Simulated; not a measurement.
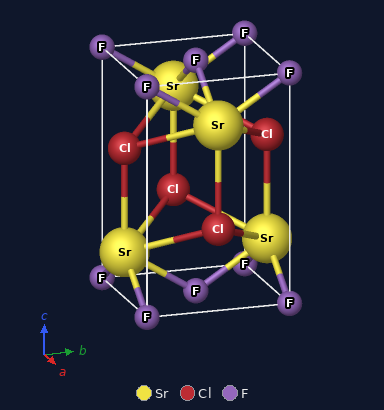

The crystal in a ball-and-stick representation, seen slightly off an axis. The wireframe shows the conventional unit cell.

SrClF, space group Pmmn (No. 59), a = 4.124 Å, b = 4.349 Å, c = 6.982 Å, α = 90.00°, β = 90.00°, γ = 90.00°. Starting structure: a structure as deposited in the Crystallography Open Database. The cell was then strained or its atoms displaced on purpose. It was run through an electronic-structure code as a DFT input.

This one geometry was computed with an electronic-structure code (DFT, plane waves, PAW) at three levels of theory: r2SCAN, PBE and HSE06. It was relaxed with r2SCAN and then strained.

Question: Which level gives the highest pressure at this volume, and what does that say about its equilibrium volume?

Answer: Highest: PBE (-0.8 GPa), which points to the largest equilibrium volume. Lowest, with the smallest volume: r2SCAN (-2.5 GPa). Levels within 0.5 GPa of each other can't be told apart.

Question: How does the band gap change with the level of theory?

Answer: PBE: a gap of 5.75 eV, direct; r2SCAN: a gap of 6.53 eV, direct; HSE06: a gap of 7.17 eV, direct.

Question: Collect the results in a table.

Answer:
| level | cutoff (eV) | k-mesh of the run's cell | gap (eV) | pressure (GPa) |
| --- | --- | --- | --- | --- |
| r2SCAN | 500 | 6×6×4 | 6.53 | -2.5 |
| PBE | 420 | 6×6×4 | 5.75 | -0.8 |
| HSE06 | 420 | 4×4×2 | 7.17 | -1.9 |

Gaps are taken on the k-mesh or band path of each run.

Wall-clock times with 6 atoms in the input: PBE single point, 4.1 s; r2SCAN single point, 8.5 s; HSE06 single point, 40 s. They ran on 4 threads of Arm Neoverse V1. Launch command: `dft run input.yaml --threads 4 --pin off --max-ram 4608MiB --backend cpu --events-out ev --progress --plain --runs-dir out`. This isn't a like-for-like benchmark. The hosts were shared, so the times are rough. The program was a development build.
